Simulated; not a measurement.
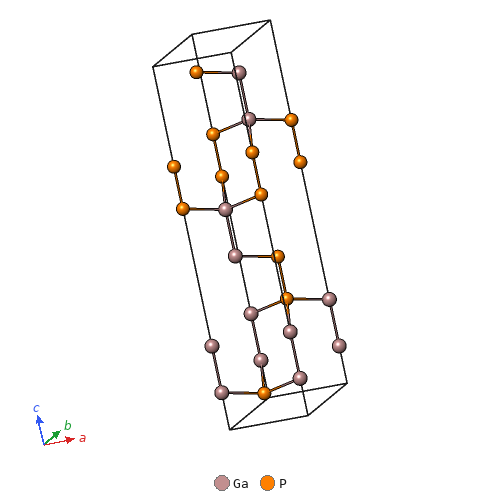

Three computed energy maps of cells of GaP. The picture above is the structure of the first map.

Map 1

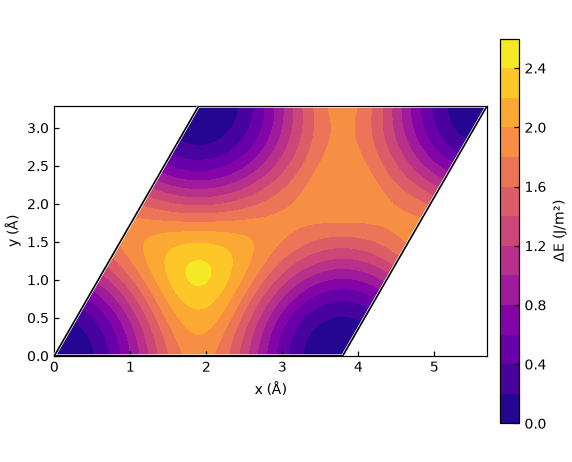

GaP (R-3m, No. 166; 12 atoms in the cell). Gamma surface: rigid slide across a plane, one fault a cell; the plane is (0 0 1) of the conventional cell, and the faces at the cut hold P and P. Places are given modulo a cell vector. The map is drawn in real space over the plane of the slide. Nothing is relaxed (rigid halves, spacing across the cut fixed). The grid has 12 × 12 points; 31 points were computed and 113 follow by symmetry. Energies are in J/m², from the lowest grid point. The band gap closes in part of the range. This map comes from DFT LDA, scalar-relativistic, plane waves, PAW. Settings: cutoff 420 eV, k-mesh 8×8×2 in the order of the run's cell vectors, gaussian smearing 0.05 eV, no spin polarisation.

Drawn: filled contours, the outline of one cell of the plane. Between grid points the surface is interpolated.

Map 2

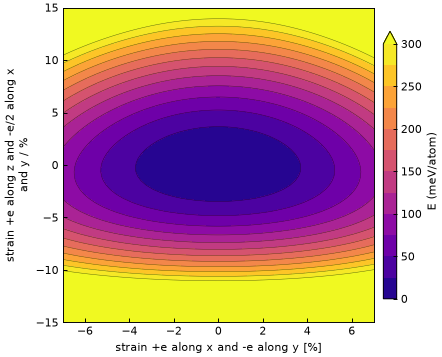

GaP (R-3m, No. 166; 4 atoms in the cell). The energy is mapped over two homogeneous strains (x along [1 0 0], y along [1 2 0], z along [0 0 1] of the conventional cell). First axis: strain +e along x and -e along y. Second axis: strain +e along z and -e/2 along x and y. Nothing is relaxed (fractional coordinates fixed). Grid: 7 × 7 points. Points are written as (first, second). Energies: meV/atom, counted from the lowest grid point. The band gap closes in part of the range. Computed with DFT LDA, scalar-relativistic, plane waves, PAW. Settings: cutoff 420 eV, k-mesh 9×9×9, gaussian smearing 0.05 eV, no spin polarisation.

Drawn: filled contours, one colour for all values above the top of the scale. Between grid points the surface is interpolated.

Map 3

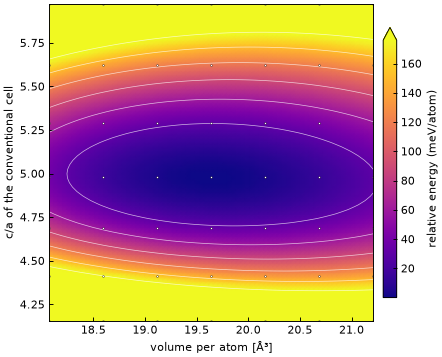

GaP (R-3m, No. 166; 4 atoms in the cell). 
- The energy is mapped over volume and the cell's shape.
- Coordinates scanned: (1) volume per atom; (2) c/a of the conventional cell.
- Nothing is relaxed (fractional coordinates fixed).
- The grid has 7 × 7 points.
- Points are written as (first, second).
- Energies are in meV/atom, from the lowest grid point.
- The band gap closes in part of the range.
- Level of theory: DFT LDA, scalar-relativistic, plane waves, PAW. Settings: cutoff 420 eV, k-mesh 9×9×9, gaussian smearing 0.05 eV, no spin polarisation.

In the figure: a smooth colour map with a few white contour lines, dots at the grid points, one colour for all values above the top of the scale. Between grid points the surface is interpolated.

**Summarise the maps one by one.**

Map 1: The lowest grid point is at (0/12, 0/12) of the cell vectors. It is the only kind of minimum in the scanned range. The highest grid point, (4/12, 4/12) of the cell vectors, lies 2.45 J/m² above the lowest. On the interpolated surface the easiest way out of the lowest well to its copy in the next cell or period passes a barrier of about 1.8 J/m².
Map 2: The lowest grid point is at (0.00 %, 0 %). No other kind of well shows on this grid. The highest grid point, (7.00 %, −15 %), lies 652 meV/atom above the lowest. Round the minimum the contours are nearly round: the two directions are equally stiff and uncoupled.
Map 3: The lowest grid point is at (19.64 Å³, 4.981). It is the only kind of minimum in the scanned range. The highest grid point, (18.07 Å³, 4.152), lies 449 meV/atom above the lowest.

**Maps 1, 2, 3 start from a relaxed reference structure. Do they show a way to lower its energy?**

No. In each of them the reference is the lowest point, within the accuracy of the grid, so it is stable against the distortions scanned (other distortions weren't tried).

PAW datasets: the set soft_1.

Cost: 3 timed runs behind this (inputs of 4 to 12 atoms) took 6.7 to 15 min of wall time each, on 1 to 2 threads of Intel Xeon 6975P-C (Granite Rapids) or Intel Xeon Platinum 8259CL (Skylake/Cascade Lake). Launch command of the longest: `dft run input.yaml --threads 1 --pin off --max-ram 2048MiB --backend cpu --events-out ev --progress --plain --runs-dir out`. The hosts were shared, so the times are rough. The program was a development build.
